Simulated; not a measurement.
## Geometry relaxation of Al (part 2 of 2)

The same run, continued: Al (slab, 17 atoms in the cell); DFT PBEsol, scalar-relativistic, plane waves, PAW, no spin polarisation; cutoff 420 eV, 12×4×1 k-mesh, Gaussian smearing of 0.1 eV. The structure derives from an entry of the Crystallography Open Database. It belongs to a series of runs on one base structure; here: (2 2 1) slab, atoms relaxed.

**Output, continued**
```
--- Forces (eV/Å), atoms counted from 1 ---
  atom   1  Al    -0.00000000     0.00272934     0.00451988
  atom   2  Al    -0.00000000     0.00153095     0.00266866
  atom   3  Al    -0.00000000    -0.00575194     0.00840701
  atom   4  Al     0.00000000     0.00960204    -0.01321067
  atom   5  Al     0.00000000     0.00317272    -0.00368210
  atom   6  Al    -0.00000000     0.00275476     0.00735582
  atom   7  Al    -0.00000000     0.00432089     0.00105145
  atom   8  Al    -0.00000000    -0.00644033     0.00209106
  atom   9  Al     0.00000000    -0.00000000     0.00000007
  atom  10  Al     0.00000000     0.00644036    -0.00209123
  atom  11  Al     0.00000000    -0.00432098    -0.00105114
  atom  12  Al     0.00000000    -0.00275468    -0.00735561
  atom  13  Al    -0.00000000    -0.00317298     0.00368210
  atom  14  Al    -0.00000000    -0.00960177     0.01321065
  atom  15  Al     0.00000000     0.00575176    -0.00840738
  atom  16  Al     0.00000000    -0.00153079    -0.00266884
  atom  17  Al     0.00000000    -0.00272932    -0.00451986
  max |Σ_I F_I| component: 1.38e-7 eV/Å
--- Band table (eV; the first three rows and the last of 21) ---
  k-point 0: bands = ["-9.6493", "-8.9070", "-7.8343", "-7.6329", "-7.5578", "-6.9176", "-6.9015", "-6.2233", "-5.7335", "-5.6650", "-4.5433", "-3.8974", "-3.8787", "-2.7310", "-2.0427", "-1.8743", "-1.8180", "-1.7520", "-1.3778", "-0.9689", "-0.6898", "0.1223", "0.4868", "0.5914", "0.5953", "1.0524", "1.8647", "2.1205", "2.3684", "2.8467", "3.3052", "3.7437", "4.2828", "4.6309", "4.7197", "5.2318", "5.5354", "5.7036", "5.7662", "6.3400", "6.4850", "6.8717", "7.0387"]
  k-point 1: bands = ["-9.5232", "-8.7876", "-8.5127", "-7.7815", "-7.6241", "-6.6327", "-6.4710", "-6.1426", "-5.7379", "-4.9623", "-4.6742", "-4.0523", "-3.5791", "-3.0668", "-2.9700", "-2.8067", "-2.1330", "-1.6737", "-1.1505", "-0.9851", "-0.3018", "0.3477", "0.5759", "0.8981", "1.0025", "1.3956", "1.9732", "2.3205", "2.7270", "3.0986", "3.5339", "3.9034", "4.0697", "4.6384", "5.0275", "5.2345", "5.3346", "5.5366", "5.7698", "6.0035", "6.0489", "6.3544", "6.4248"]
  k-point 2: bands = ["-9.1855", "-9.0985", "-8.5269", "-8.2625", "-7.4559", "-7.0108", "-6.0122", "-5.3649", "-5.1399", "-5.1386", "-4.4069", "-4.3342", "-4.1089", "-3.7382", "-3.1867", "-2.7273", "-2.2519", "-1.8638", "-1.6562", "-0.8153", "-0.1305", "0.0144", "0.4521", "1.2464", "2.0489", "2.0715", "2.6701", "2.9063", "2.9973", "3.0728", "3.3701", "3.7558", "4.2119", "4.3707", "4.5345", "4.8718", "5.0069", "5.3034", "5.6984", "5.8403", "5.8968", "5.9797", "6.1211"]
  k-point 20: bands = ["-4.7102", "-4.6863", "-4.6288", "-4.5993", "-4.0761", "-4.0460", "-3.8572", "-3.7550", "-3.0608", "-3.0003", "-2.7170", "-2.5108", "-1.7792", "-1.4901", "-1.3148", "-0.8019", "-0.7822", "-0.7486", "-0.7214", "-0.6720", "-0.2547", "-0.1191", "-0.0424", "-0.0095", "0.2856", "0.4281", "0.5298", "0.8115", "1.2600", "1.5260", "1.5905", "1.6282", "2.1911", "2.1931", "2.5249", "2.6342", "2.6345", "2.7833", "3.2952", "3.8813", "4.1099", "4.2890", "4.3454"]
--- Relaxed structure (3 steps of the walk, 3 accepted, 0 SCFs on fresh bases) ---
  F+E_penalty+E_count = -8914.00230203 eV   max|allowed force component| = 1.321e-2 eV/Å
  atoms:
    - { symbol: Al, position: [0.49999999999999994, 0.2892501226868915, 0.2952058218688339] }
    - { symbol: Al, position: [9.752803805462342e-19, 0.5630242281279503, 0.31873948513089945] }
    - { symbol: Al, position: [0.49999999999999994, 0.8343426135809845, 0.3430017740392282] }
    - { symbol: Al, position: [-1.879161730923649e-18, 0.10599280853206647, 0.3679657253634935] }
    - { symbol: Al, position: [0.49999999999999994, 0.38833682207375614, 0.3974287274995056] }
    - { symbol: Al, position: [5.449863157581635e-19, 0.6661020879236184, 0.42244327481436067] }
    - { symbol: Al, position: [0.49999999999999994, 0.9428218696585509, 0.4482698935718169] }
    - { symbol: Al, position: [-8.550628455049689e-20, 0.21928022498993627, 0.4738819706295189] }
    - { symbol: Al, position: [0.49999999999999994, 0.5000000013020857, 0.4999999992226209] }
    - { symbol: Al, position: [8.550564392953529e-20, 0.7807197766228288, 0.526118028733171] }
    - { symbol: Al, position: [0.49999999999999994, 0.05717813363352147, 0.5517301043822938] }
    - { symbol: Al, position: [-5.449864484201981e-19, 0.3338979116874852, 0.577556725053663] }
    - { symbol: Al, position: [0.49999999999999994, 0.6116631804032308, 0.602571272611262] }
    - { symbol: Al, position: [1.8791610606587534e-18, 0.8940071884661246, 0.6320342739697056] }
    - { symbol: Al, position: [0.49999999999999994, 0.165657386502017, 0.6569982290574923] }
    - { symbol: Al, position: [-9.752790071386835e-19, 0.43697576867422716, 0.6812605162354102] }
    - { symbol: Al, position: [0.49999999999999994, 0.7107498751347245, 0.7047941778167247] }
```

**Trajectory as extended XYZ (Å, eV, eV/Å), 3 frames, from step=1 to step=3**
```
17
Lattice="2.8394 0.0000 0.0000 0.0000 8.5183 0.0000 0.0000 0.0000 25.7081" Properties=species:S:1:pos:R:3:forces:R:3 step=1 energy=-8913.95002
Al    1.4197    2.3662    7.5000    0.0000   0.0715   0.1726
Al    0.0000    4.7324    8.1693    0.0000   0.1110  -0.0015
Al    1.4197    7.0986    8.8385    0.0000   0.0180  -0.1107
Al    0.0000    0.9465    9.5078    0.0000  -0.1299  -0.1839
Al    1.4197    3.3127   10.1770    0.0000  -0.0111   0.0613
Al    0.0000    5.6789   10.8463    0.0000  -0.0745   0.0372
Al    1.4197    8.0450   11.5156    0.0000  -0.0397   0.1066
Al    0.0000    1.8930   12.1848    0.0000  -0.0216   0.0271
Al    1.4197    4.2591   12.8541    0.0000   0.0000   0.0000
Al    0.0000    6.6253   13.5233    0.0000   0.0216  -0.0271
Al    1.4197    0.4732   14.1926    0.0000   0.0397  -0.1066
Al    0.0000    2.8394   14.8619    0.0000   0.0745  -0.0372
Al    1.4197    5.2056   15.5311    0.0000   0.0111  -0.0613
Al    0.0000    7.5718   16.2004    0.0000   0.1299   0.1839
Al    1.4197    1.4197   16.8696    0.0000  -0.0180   0.1107
Al    0.0000    3.7859   17.5389    0.0000  -0.1110   0.0015
Al    1.4197    6.1521   18.2081    0.0000  -0.0715  -0.1726
17
Lattice="2.8394 0.0000 0.0000 0.0000 8.5183 0.0000 0.0000 0.0000 25.7081" Properties=species:S:1:pos:R:3:forces:R:3 step=2 energy=-8913.99838
Al    1.4197    2.4321    7.5837    0.0000   0.0507  -0.0046
Al    0.0000    4.7866    8.1926    0.0000  -0.0192  -0.0234
Al    1.4197    7.1089    8.8052    0.0000   0.0019   0.0321
Al    0.0000    0.9095    9.4752    0.0000  -0.0438  -0.0238
Al    1.4197    3.3048   10.2052    0.0000   0.0124   0.0362
Al    0.0000    5.6692   10.8544    0.0000   0.0169   0.0017
Al    1.4197    8.0296   11.5257    0.0000   0.0024  -0.0027
Al    0.0000    1.8794   12.1837    0.0000  -0.0340   0.0005
Al    1.4197    4.2591   12.8541    0.0000   0.0000   0.0000
Al    0.0000    6.6389   13.5244    0.0000   0.0340  -0.0005
Al    1.4197    0.4887   14.1825    0.0000  -0.0024   0.0027
Al    0.0000    2.8491   14.8538    0.0000  -0.0169  -0.0017
Al    1.4197    5.2135   15.5029    0.0000  -0.0124  -0.0362
Al    0.0000    7.6087   16.2330    0.0000   0.0438   0.0238
Al    1.4197    1.4094   16.9029    0.0000  -0.0019  -0.0321
Al    0.0000    3.7317   17.5156    0.0000   0.0192   0.0234
Al    1.4197    6.0862   18.1244    0.0000  -0.0507   0.0046
17
Lattice="2.8394 0.0000 0.0000 0.0000 8.5183 0.0000 0.0000 0.0000 25.7081" Properties=species:S:1:pos:R:3:forces:R:3 step=3 energy=-8914.00230
Al    1.4197    2.4639    7.5892    0.0000   0.0027   0.0045
Al    0.0000    4.7960    8.1942    0.0000   0.0015   0.0027
Al    1.4197    7.1072    8.8179    0.0000  -0.0058   0.0084
Al    0.0000    0.9029    9.4597    0.0000   0.0096  -0.0132
Al    1.4197    3.3080   10.2172    0.0000   0.0032  -0.0037
Al    0.0000    5.6740   10.8602    0.0000   0.0028   0.0074
Al    1.4197    8.0312   11.5242    0.0000   0.0043   0.0011
Al    0.0000    1.8679   12.1826    0.0000  -0.0064   0.0021
Al    1.4197    4.2591   12.8541    0.0000   0.0000   0.0000
Al    0.0000    6.6504   13.5255    0.0000   0.0064  -0.0021
Al    1.4197    0.4871   14.1840    0.0000  -0.0043  -0.0011
Al    0.0000    2.8442   14.8479    0.0000  -0.0028  -0.0074
Al    1.4197    5.2103   15.4910    0.0000  -0.0032   0.0037
Al    0.0000    7.6154   16.2484    0.0000  -0.0096   0.0132
Al    1.4197    1.4111   16.8902    0.0000   0.0058  -0.0084
Al    0.0000    3.7223   17.5139    0.0000  -0.0015  -0.0027
Al    1.4197    6.0544   18.1190    0.0000  -0.0027  -0.0045
```

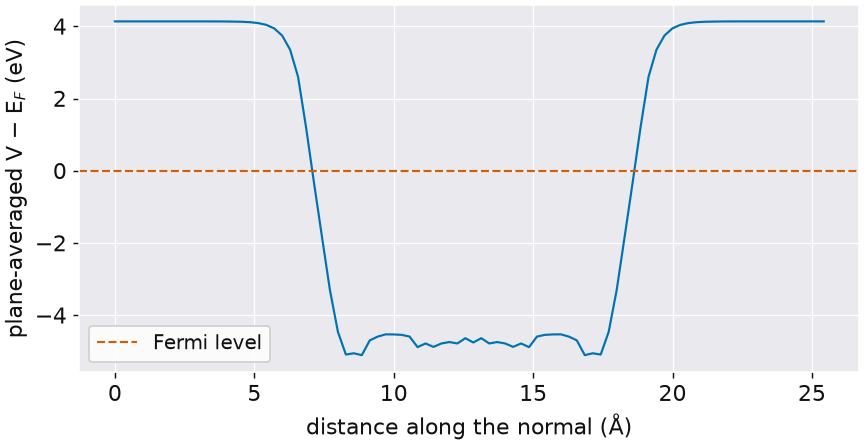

Fig. 1: Plane average of the electrostatic potential energy of an electron across the cell, from the Fermi level. The vacuum level lies 4.14 eV above the Fermi level.

This output came from the following input.

**The input**
```yaml
crystal:
  lattice:
    - [2.8394270055, 0.0, 0.0]
    - [0.0, 8.5182810166, 0.0]
    - [0.0, 0.0, 25.7081498149]
  atoms:
    - { symbol: Al, position: [0.5, 0.2777777778, 0.2917362803] }
    - { symbol: Al, position: [0.0, 0.5555555556, 0.3177692452] }
    - { symbol: Al, position: [0.5, 0.8333333333, 0.3438022102] }
    - { symbol: Al, position: [0.0, 0.1111111111, 0.3698351752] }
    - { symbol: Al, position: [0.5, 0.3888888889, 0.3958681401] }
    - { symbol: Al, position: [0.0, 0.6666666667, 0.4219011051] }
    - { symbol: Al, position: [0.5, 0.9444444444, 0.4479340701] }
    - { symbol: Al, position: [0.0, 0.2222222222, 0.473967035] }
    - { symbol: Al, position: [0.5, 0.5, 0.5] }
    - { symbol: Al, position: [0.0, 0.7777777778, 0.526032965] }
    - { symbol: Al, position: [0.5, 0.0555555556, 0.5520659299] }
    - { symbol: Al, position: [0.0, 0.3333333333, 0.5780988949] }
    - { symbol: Al, position: [0.5, 0.6111111111, 0.6041318599] }
    - { symbol: Al, position: [0.0, 0.8888888889, 0.6301648248] }
    - { symbol: Al, position: [0.5, 0.1666666667, 0.6561977898] }
    - { symbol: Al, position: [0.0, 0.4444444444, 0.6822307548] }
    - { symbol: Al, position: [0.5, 0.7222222222, 0.7082637197] }
basis:
  ecutwfc: 420
kpoints:
  mp_grid: { grid: [12, 4, 1] }
hamiltonian:
  xc: pbesol
scf:
  occupations: { method: gaussian, width: 0.1 }
output:
  forces: true
  eigenvalues: true
relax:
  adjacent_minimum: "off"
  f_tol: 0.02
  max_steps: 60
efield:
  axis: 3
  dipole_correction: true
  ramp_width: 0.04
```

Command:
```bash
dft run input.yaml --threads 2 --pin off --max-ram 5120MiB --backend cpu --events-out ev --progress --plain --runs-dir out
```

**Key numbers**

```tsv
quantity	value
outcome	converged
electrons treated	51
free energy	−8914.0023 eV
work function, top face	4.14 eV
work function, bottom face	4.14 eV
Fermi energy	1.316 eV
gap on the k-point mesh	none (metallic)
final volume	621.80 Å³
work function (upper face)	4.14 eV
largest force (length of the vector) at the end	0.016 eV/Å
hardware	2 threads of Intel Xeon @ 2.90GHz (Ice Lake), 192 GiB of memory available, shared host
wall time	94 s (CPU time 3.1 min)
peak memory	1 GiB
```
